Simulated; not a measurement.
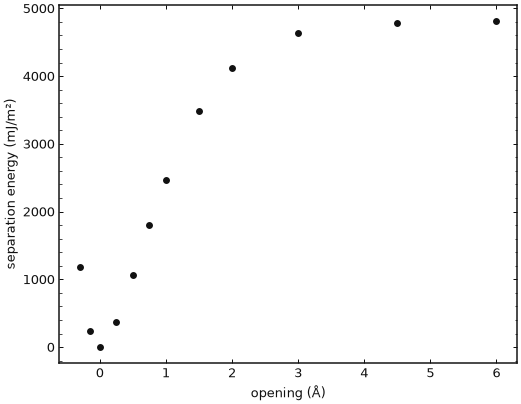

The figure shows the separation energy against opening for In₃GaN₄, space group P3m1 (No. 156).

Starting cell:
```
CELL_PARAMETERS angstrom
-3.45510 0.00000 0.00000
-1.72755 -2.99221 0.00000
0.00000 0.00000 11.24860
ATOMIC_POSITIONS crystal
In 0.00000 0.00000 0.35670
In 0.33333 0.33333 0.61618
In 0.33333 0.33333 0.09702
Ga 0.00000 0.00000 0.85366
N 0.00000 0.00000 0.68232
N 0.00000 0.00000 0.16483
N 0.33333 0.33333 0.90298
N 0.33333 0.33333 0.42430
```

Computed with an electronic-structure code: rigid opening of a crystal across a plane by lengthening cell vector c along the normal, one cut a cell, unrelaxed, by plane-wave density functional theory with PAW datasets, free energies less that of the undisturbed cell; scalar-relativistic. Level: r2SCAN, no spin polarisation.

wave cutoff 500 eV; k mesh 11×11×3; occupations Gaussian; smearing width 0.03 eV; k shift (0, 0, 0) (mesh steps); start relaxed; height of the cut 0 (fraction of cell vector c).

From this curve and the settings, what does the calculation give for the traction and gap on the k mesh at the same points?

The traction goes from −99 GPa at opening −0.30 Å to 0 GPa at 6.00 Å, not monotonically, with a high of 30 GPa at 0.50 Å. The gap on the k mesh is closed at 8 of the 12 points and is largest, 0.278 eV, at 0.00 Å.

| opening (Å) | traction (GPa) | gap on the k mesh (eV) |
| --- | --- | --- |
| −0.30 | −99 | 0.161 |
| −0.15 | −35 | 0.246 |
| 0.00 | 0 | 0.278 |
| 0.25 | 24 | 0.151 |
| 0.50 | 30 | 0.000 |
| 0.75 | 28 | 0.000 |
| 1.00 | 25 | 0.000 |
| 1.50 | 16 | 0.000 |
| 2.00 | 9 | 0.000 |
| 3.00 | 2 | 0.000 |
| 4.50 | 0 | 0.000 |
| 6.00 | 0 | 0.000 |

Caveats: narrow smearing for a metal; odd k mesh can miss points on the zone edge.

Time and hardware: 12 of the runs behind this (r2SCAN single point; inputs of 8 atoms) took 10 to 25 s of wall time each (median 14 s), on 2 threads of Intel Xeon 6975P-C (Granite Rapids). Launch command: `dft run input.yaml --threads 2 --pin off --max-ram 5120MiB --backend cpu --events-out ev --progress --plain --runs-dir out`. The hosts were shared, and the program was a development build.
